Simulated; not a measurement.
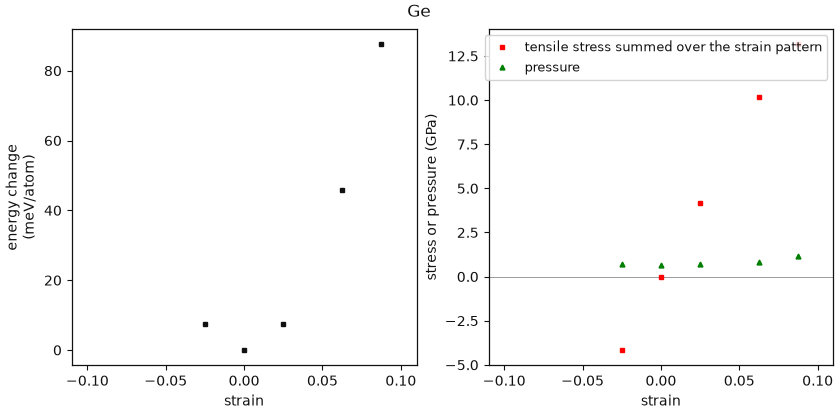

The plot gives the computed energy change, tensile stress summed over the strain pattern and pressure against strain for Ge, space group Fd-3m (No. 227).

Starting cell:
```
CELL_PARAMETERS angstrom
0.00000 2.82877 2.82877
2.82877 0.00000 2.82877
2.82877 2.82877 0.00000
ATOMIC_POSITIONS crystal
Ge 0.50000 0.50000 0.50000
Ge 0.75000 0.75000 0.75000
```

Method: homogeneous strain of a crystal along one Voigt pattern with engineering shear, fractional coordinates fixed, by plane-wave density functional theory with PAW datasets, free energies less that of the undisturbed cell, pressure positive in compression; scalar-relativistic. Level: r2SCAN, no spin polarisation.

- wave cutoff: 500 eV
- k mesh: 10×10×10
- occupations: Gaussian
- smearing width: 0.05 eV
- k shift: (0, 0, 0) (mesh steps)
- start: as given
- strain pattern: (1, -1, 0, 0, 0, 0) (xx yy zz yz xz xy with engineering shear)

The points at strain −0.075, −0.025, 0.05 and 0.1 follow from computed ones by symmetry.

The points at strain −0.1000, −0.0750, −0.0500, 0.0500, 0.0750 and 0.1000 are left out of the plot. What values does the calculation give there?

```json
{"strain": "-0.1000", "energy change (meV/atom)": "112", "tensile stress summed over the strain pattern (GPa)": "-14.8", "pressure (GPa)": "1.288"}
{"strain": "-0.0750", "energy change (meV/atom)": "65", "tensile stress summed over the strain pattern (GPa)": "-11.9", "pressure (GPa)": "0.974"}
{"strain": "-0.0500", "energy change (meV/atom)": "29", "tensile stress summed over the strain pattern (GPa)": "-8.2", "pressure (GPa)": "0.786"}
{"strain": "0.0500", "energy change (meV/atom)": "29", "tensile stress summed over the strain pattern (GPa)": "8.2", "pressure (GPa)": "0.786"}
{"strain": "0.0750", "energy change (meV/atom)": "65", "tensile stress summed over the strain pattern (GPa)": "11.9", "pressure (GPa)": "0.974"}
{"strain": "0.1000", "energy change (meV/atom)": "112", "tensile stress summed over the strain pattern (GPa)": "14.8", "pressure (GPa)": "1.288"}
```

Caveats: gap closes along the scan on a mesh chosen for the insulator; reference crystal is not relaxed.

Time and hardware: 7 of the runs behind this (r2SCAN single point; inputs of 2 atoms) took 2.8 to 17 s of wall time each (median 16 s), on one thread of Intel Xeon 6975P-C (Granite Rapids), where recorded. Some hosts were shared, and the program was a development build.
